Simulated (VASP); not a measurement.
**What a change does: single-point calculation on ZnO**

System: ZnO (P6₃mc, 4 atoms in the cell).
Method of run A: Kohn-Sham DFT of a periodic cell, PBE, spin-orbit coupling, VASP PAW PBE potentials, recommended, no spin polarisation (VASP 6.6.1).

The structure derives from an entry of the Crystallography Open Database. 

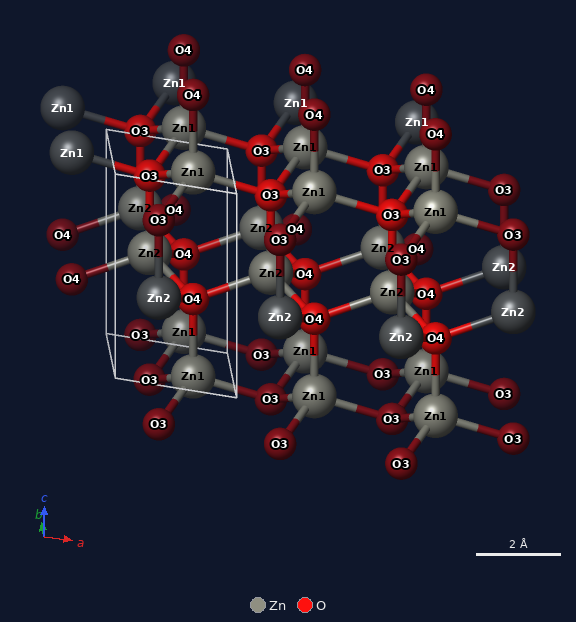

Figure 1. The input geometry (ball-and-stick view of the cell of the calculation, repeated 3 × 2 × 1, seen at an oblique angle; neighbours outside the cell are drawn fainter; atoms are numbered from 1 in the order of the input).

## INCAR, run A
```
SYSTEM = ZnO
  PREC = Accurate
  ENCUT = 750
  EDIFF = 1E-8
  ISMEAR = 0
  SIGMA = 0.02
  LREAL = .FALSE.
  LASPH = .TRUE.
  NELM = 100
  ALGO = Normal
  ISIF = 2
  LWAVE = .FALSE.
  LCHARG = .FALSE.
  LNONCOLLINEAR = .TRUE.
  MAGMOM = 0 0 0 0 0 0 0 0 0 0 0 0
  LORBIT = 11
  LSORBIT = .TRUE.
  GGA_COMPAT = .FALSE.
  GGA = PE
  NBANDS = 52
```

## KPOINTS, run A
```
Automatic mesh
0
G
  8 8 5
  0 0 0
```

## POSCAR, run A
```
ZnO
1.0
    3.2493080000      0.0000000000      0.0000000000
   -1.6246540000      2.8139832727      0.0000000000
    0.0000000000      0.0000000000      5.2057090000
Zn O
2 2
Direct
    0.6666666667      0.3333333333      0.0000000000
    0.3333333333      0.6666666667      0.5000000000
    0.3333333333      0.6666666667      0.8790100000
    0.6666666667      0.3333333333      0.3790100000
```

Launched with:
```bash
cat potpaw_PBE.64/Zn/POTCAR potpaw_PBE.64/O/POTCAR > POTCAR
mpirun -np 1 vasp_ncl > vasp.out
```

Hardware: 1 thread of AMD EPYC (Zen 3), 192 GiB of memory available, shared host.

## OSZICAR and lines of OUTCAR (run A)
```
N       E                     dE             d eps       ncg     rms          rms(c)
DAV:   1     0.451526493166E+03    0.45153E+03   -0.20652E+04  5216   0.258E+03
DAV:   2     0.584403934439E+02   -0.39309E+03   -0.36014E+03  5200   0.604E+02
DAV:   3    -0.166139984226E+02   -0.75054E+02   -0.72303E+02  5724   0.221E+02
DAV:   4    -0.210473074128E+02   -0.44333E+01   -0.43994E+01  5772   0.556E+01
DAV:   5    -0.210811414700E+02   -0.33834E-01   -0.33820E-01  5620   0.500E+00    0.147E+01
DAV:   6    -0.176171230611E+02    0.34640E+01   -0.55485E+00  7680   0.621E+01    0.890E+00
DAV:   7    -0.178863859534E+02   -0.26926E+00   -0.34746E+00  5328   0.179E+01    0.543E+00
DAV:   8    -0.179073612133E+02   -0.20975E-01   -0.54779E-01  7176   0.966E+00    0.185E+00
DAV:   9    -0.178371611716E+02    0.70200E-01   -0.13317E-01  7160   0.838E+00    0.340E-01
DAV:  10    -0.178406823649E+02   -0.35212E-02   -0.47538E-02  5280   0.166E+00    0.996E-02
DAV:  11    -0.178409101538E+02   -0.22779E-03   -0.31099E-04  5944   0.252E-01    0.823E-02
DAV:  12    -0.178409583918E+02   -0.48238E-04   -0.15120E-04  5676   0.137E-01    0.168E-02
DAV:  13    -0.178409748986E+02   -0.16507E-04   -0.29306E-05  5536   0.566E-02    0.135E-02
DAV:  14    -0.178409756109E+02   -0.71229E-06   -0.44982E-06  5488   0.235E-02    0.937E-03
DAV:  15    -0.178409746649E+02    0.94593E-06   -0.16404E-06  6888   0.161E-02    0.129E-03
DAV:  16    -0.178409746312E+02    0.33695E-07   -0.67074E-07  5776   0.644E-03    0.124E-03
DAV:  17    -0.178409746197E+02    0.11500E-07   -0.11033E-08  4184   0.888E-04    0.105E-03
DAV:  18    -0.178409746371E+02   -0.17402E-07   -0.17803E-08  4608   0.119E-03    0.399E-04
DAV:  19    -0.178409746413E+02   -0.41800E-08   -0.38624E-09  2656   0.633E-04
   1 F= -.17840975E+02 E0= -.17840975E+02  d E =-.246340E-19  mag=     0.0000     0.0000    -0.0000
[... from OUTCAR:]
  free energy    TOTEN  =       -17.84097464 eV
  energy without entropy =      -17.84097464  energy(sigma->0) =      -17.84097464
 E-fermi :   1.3347     XC(G=0): -10.9107     alpha+bet : -7.9033
  free  energy   TOTEN  =       -17.8409746413 eV
  energy  without entropy=      -17.8409746413  energy(sigma->0) =      -17.84097464
```

The input of run B differs as follows (lines with − go, lines with + come):
```diff
-  ENCUT = 750
-  EDIFF = 1E-8
+  ENCUT = 400
+  EDIFF = 1E-7
-  8 8 5
+  7 7 4
```

How does run B compare with run A?

The free energy of run B is 5.3 meV per atom lower, which comes mainly from the change of cutoff or grids; a solver setting shouldn't move a converged energy. The pressure goes from 5.86 to 1.36 GPa. The lower cutoff gives the lower pressure, as an incomplete plane-wave basis does (Pulay stress). The SCF takes 17 iterations against 19. The irreducible k-points go from 50 to 32. The plane waves at Γ go from 4498.0 to 1752.0. On the same kind of shared host run B took about 0.62 times as long.

## OSZICAR and lines of OUTCAR (run B)
```
N       E                     dE             d eps       ncg     rms          rms(c)
DAV:   1     0.342195980014E+03    0.34220E+03   -0.14164E+04  3356   0.171E+03
DAV:   2     0.324471890055E+02   -0.30975E+03   -0.28538E+03  3368   0.430E+02
DAV:   3    -0.189211199425E+02   -0.51368E+02   -0.50044E+02  3668   0.167E+02
DAV:   4    -0.210255768588E+02   -0.21045E+01   -0.20927E+01  3732   0.364E+01
DAV:   5    -0.210384819830E+02   -0.12905E-01   -0.12902E-01  3556   0.306E+00    0.146E+01
DAV:   6    -0.176526942731E+02    0.33858E+01   -0.52876E+00  4956   0.605E+01    0.888E+00
DAV:   7    -0.179099628337E+02   -0.25727E+00   -0.33369E+00  3400   0.170E+01    0.539E+00
DAV:   8    -0.179244265267E+02   -0.14464E-01   -0.51412E-01  4576   0.904E+00    0.180E+00
DAV:   9    -0.178587050248E+02    0.65722E-01   -0.12079E-01  4564   0.786E+00    0.334E-01
DAV:  10    -0.178620233858E+02   -0.33184E-02   -0.44576E-02  3412   0.157E+00    0.953E-02
DAV:  11    -0.178622591038E+02   -0.23572E-03   -0.26339E-04  3776   0.219E-01    0.772E-02
DAV:  12    -0.178623206598E+02   -0.61556E-04   -0.15256E-04  3532   0.128E-01    0.152E-02
DAV:  13    -0.178623340718E+02   -0.13412E-04   -0.23914E-05  3552   0.534E-02    0.128E-02
DAV:  14    -0.178623344868E+02   -0.41494E-06   -0.42279E-06  3504   0.248E-02    0.915E-03
DAV:  15    -0.178623334220E+02    0.10648E-05   -0.14060E-06  4020   0.146E-02    0.163E-03
DAV:  16    -0.178623332712E+02    0.15081E-06   -0.67686E-07  3548   0.643E-03    0.102E-03
DAV:  17    -0.178623332156E+02    0.55570E-07   -0.19025E-08  1776   0.152E-03
   1 F= -.17862333E+02 E0= -.17862333E+02  d E =-.190930E-39  mag=    -0.0000    -0.0000    -0.0000
[... from OUTCAR:]
  free energy    TOTEN  =       -17.86233322 eV
  energy without entropy =      -17.86233322  energy(sigma->0) =      -17.86233322
 E-fermi :   1.3987     XC(G=0): -10.9105     alpha+bet : -7.9033
  free  energy   TOTEN  =       -17.8623332156 eV
  energy  without entropy=      -17.8623332156  energy(sigma->0) =      -17.86233322
```

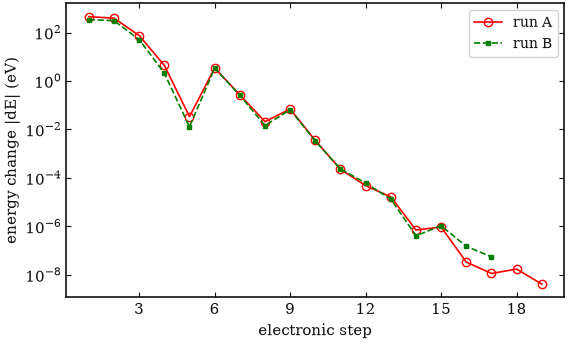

Figure 2. Convergence of the two runs: energy change |dE| against the electronic step. Run A takes 19 steps in all, and run B takes 17.

## The two runs side by side

| quantity | run A | run B |
| --- | --- | --- |
| outcome | converged | converged |
| free energy per atom (eV) | −4.4602 | −4.4656 |
| gap on the mesh (eV) | 0.77 | 0.77 |
| pressure (GPa) | 5.86 | 1.36 |
| largest force (eV/Å) | 0.074 | 0.075 |
| SCF iterations | 19 | 17 |
| irreducible k-points | 50 | 32 |
| net moment of the cell (μB) | 0.00 | 0.00 |
| plane waves at Γ | 4498 | 1752 |

For run A: The cell is under a pressure of 5.9 GPa at this level, so it is not at its volume of zero pressure. For run B: The settings depart from the standard set-up of this series, which can bear on the numbers.

Cost: of two timed runs behind this (PBE single point with spin-orbit coupling; inputs of 4 atoms), the shorter needed 5.1 min of wall time and the longer 8.3 min, on one MPI rank of AMD EPYC 7R43 (Zen 3). The machines were shared, so the times are rough.
